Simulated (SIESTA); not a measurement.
## Energy of TiO2 along an even scaling of the cell

System: TiO2 (P2₁/c, 12 atoms in the cell).
Method: Kohn-Sham DFT of a periodic cell, PBEsol, PseudoDojo 0.4 standard, converted to PSML, no spin polarisation (SIESTA 5.4.2).

The 7 runs differ only in the geometry, by an even scaling of the cell at fixed fractional positions. The structure derives from a Materials Project entry.

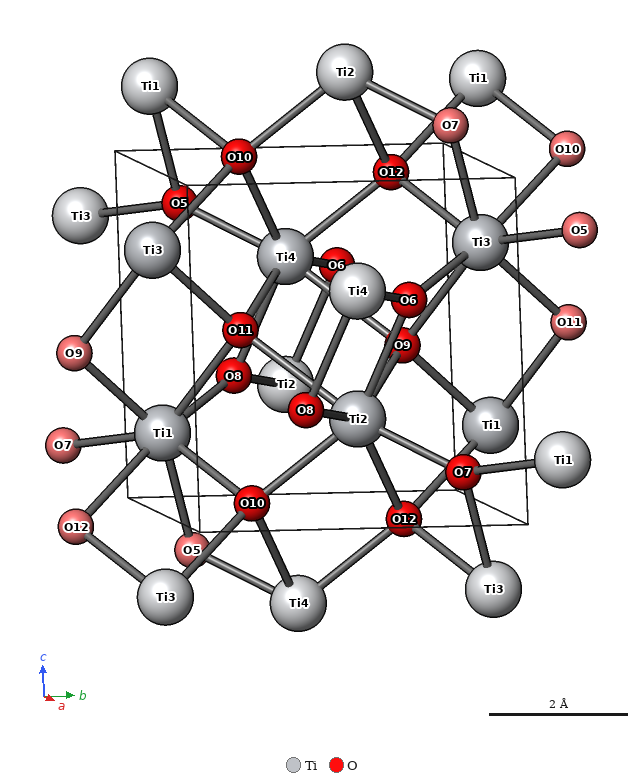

Figure 1. The structure of run 4 (ball-and-stick view of the cell of the calculation, seen slightly off an axis; neighbours outside the cell are drawn fainter; atoms are numbered from 1 in the order of the input). An atom can appear more than once, as a periodic image.

## Input of run 4
```
SystemName                      TiO2
SystemLabel                     TiO2
NumberOfSpecies                 2
NumberOfAtoms                   12
%block ChemicalSpeciesLabel
  1  22 Ti
  2   8 O
%endblock ChemicalSpeciesLabel

LatticeConstant                 1.0 Ang
%block LatticeVectors
     4.8126997814     0.0000000000     0.0000000000
     0.0000000000     4.8718844600     0.0000000000
    -0.8628854487     0.0000000000     4.9665942755
%endblock LatticeVectors
AtomicCoordinatesFormat         Fractional
%block AtomicCoordinatesAndAtomicSpecies
     0.2774352600     0.0528083600     0.2131482700  1  Ti
     0.7225647400     0.5528083600     0.2868517300  1  Ti
     0.7225647400     0.9471916400     0.7868517300  1  Ti
     0.2774352600     0.4471916400     0.7131482700  1  Ti
     0.0638382200     0.1769655200     0.8515567400  2  O
     0.9361617800     0.6769655200     0.6484432600  2  O
     0.9361617800     0.8230344800     0.1484432600  2  O
     0.0638382200     0.3230344800     0.3515567400  2  O
     0.4453609900     0.7576317400     0.4667718600  2  O
     0.5546390100     0.2576317400     0.0332281400  2  O
     0.5546390100     0.2423682600     0.5332281400  2  O
     0.4453609900     0.7423682600     0.9667718600  2  O
%endblock AtomicCoordinatesAndAtomicSpecies

%block kgrid.MonkhorstPack
    4   0   0  0.0
    0   4   0  0.0
    0   0   4  0.0
%endblock kgrid.MonkhorstPack
XC.Functional                   GGA
XC.Authors                      PBEsol
PAO.BasisSize                   DZP
PAO.EnergyShift                 0.003 Ry
Mesh.Cutoff                     800 Ry
OccupationFunction              FD
ElectronicTemperature           0.05 eV
MaxSCFIterations                120
SCF.MustConverge                false
SCF.Mixer.Method                Pulay
SCF.Mixer.Weight                0.25
SCF.Mixer.History               8
SCF.DM.Tolerance                5.0e-05
SCF.H.Tolerance                 1.0e-03 eV
WriteForces                     true
Charge.Mulliken                 end
%block PAO.Basis
  Ti 5
  n=3 0 2
    3.151 0.000
  n=4 0 2
    8.703 0.000
  n=3 1 2
    3.568 0.000
  n=4 1 1
    8.703
  n=3 2 2
    6.267 0.000
%endblock PAO.Basis
```

Command:
```bash
siesta TiO2.fdf > TiO2.out 2>&1
```

Lattice vectors (Å) and fractional positions of run 4:
```
   4.812700    0.000000    0.000000
   0.000000    4.871884    0.000000
  -0.862885    0.000000    4.966594
Ti  0.277435  0.052808  0.213148
Ti  0.722565  0.552808  0.286852
Ti  0.722565  0.947192  0.786852
Ti  0.277435  0.447192  0.713148
O   0.063838  0.176966  0.851557
O   0.936162  0.676966  0.648443
O   0.936162  0.823034  0.148443
O   0.063838  0.323034  0.351557
O   0.445361  0.757632  0.466772
O   0.554639  0.257632  0.033228
O   0.554639  0.242368  0.533228
O   0.445361  0.742368  0.966772
```

Run 5 differs from it as follows:
```diff
-     4.8126997814     0.0000000000     0.0000000000
-     0.0000000000     4.8718844600     0.0000000000
-    -0.8628854487     0.0000000000     4.9665942755
+     4.8445728943     0.0000000000     0.0000000000
+     0.0000000000     4.9041495358     0.0000000000
+    -0.8686000884     0.0000000000     4.9994865869
```

## Results, with one run withheld

| run | volume per atom (Å³) | free energy per atom, from the lowest run given (meV) | pressure (GPa) | gap on the mesh (eV) |
| --- | --- | --- | --- | --- |
| 1 | 9.122 | 29.81 | 17.79 | 2.31 |
| 2 | 9.316 | 12.40 | 11.06 | 2.27 |
| 3 | 9.510 | 2.73 | 5.03 | 2.22 |
| 4 | 9.704 | 0.00 | −0.43 | 2.17 |
| 5 | 9.898 | ? | ? | ? |
| 6 | 10.092 | 12.67 | −9.70 | 2.06 |
| 7 | 10.287 | 26.87 | −13.67 | 2.01 |

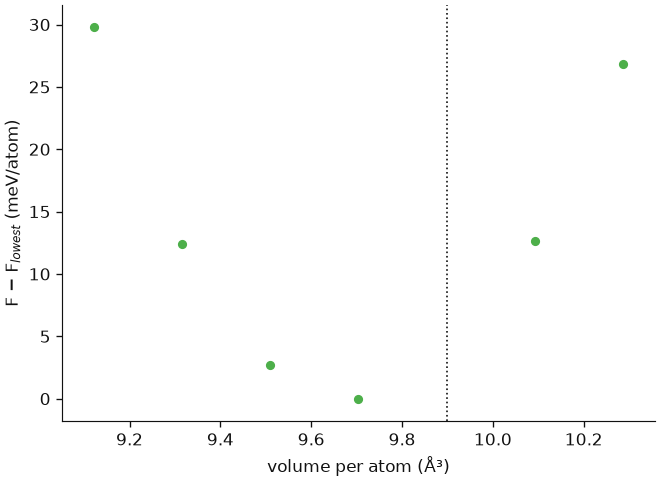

Figure 2. Free energy per atom of the runs given; the dotted line marks run 5.

Estimate the energy of run 5 from the others.

A cubic polynomial in V^(−2/3) (the Birch–Murnaghan form), fitted to the 6 runs given, misses them by at most 0.02 meV per atom. With x = V^(−2/3) − 0.22051 Å⁻², it reads F = 0.072266 + 338.11 x + 3.6467e+05 x² + 3.602e+05 x³ (meV per atom). At run 5 it gives 3.54 meV per atom, and the run itself gives 3.53. The slope of the fit gives a pressure −dF/dV of −5.30 GPa there, and the run prints −5.30 GPa. The fit has its minimum at 9.688 Å³ per atom, where V d²F/dV² gives 259 GPa. Cell shape and fractional positions are held, so this is the stiffness under even scaling; the relaxed bulk modulus wasn't computed. The gap on the mesh goes, without turning, from 2.31 eV in run 1 to 2.01 eV in run 7; run 5 has 2.11 eV. These are gaps of this functional on this mesh, which can miss the band edges; they aren't the measured gap.

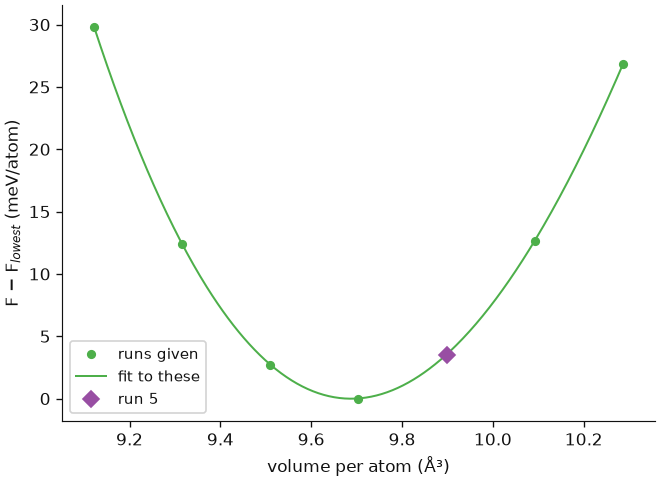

Figure 3. The fit and the withheld run.

## Some lines of the output (run 5)
```
[...]
outcell: Cell volume (Ang**3)        :    118.7804
stepf: Fermi-Dirac step function
siesta: Etot    =    -10015.353773
siesta: FreeEng =    -10015.353773
        iscf     Eharris(eV)        E_KS(eV)     FreeEng(eV)     dDmax    Ef(eV) dHmax(eV)
siesta: E_KS(eV) =           -10059.8363
siesta: E_KS - E_eggbox =    -10059.8363
siesta: Etot    =    -10059.836323
siesta: FreeEng =    -10059.836323
siesta:         Fermi =      -7.226488
siesta: Cell volume =        118.780352 Ang**3
    Orbital volume contribution        =           8.251733 eV
```

Notes: Points of doubt noted for this run: mulliken charges of long orbitals. With a small basis of atomic orbitals these values can differ much from converged plane-wave results.

Timing: 7 timed runs behind this (PBEsol single point; inputs of 12 atoms) took 3.5 to 3.9 min of wall time each (median 3.7 min), on one thread of Arm Neoverse V2. The hosts were shared with other jobs.
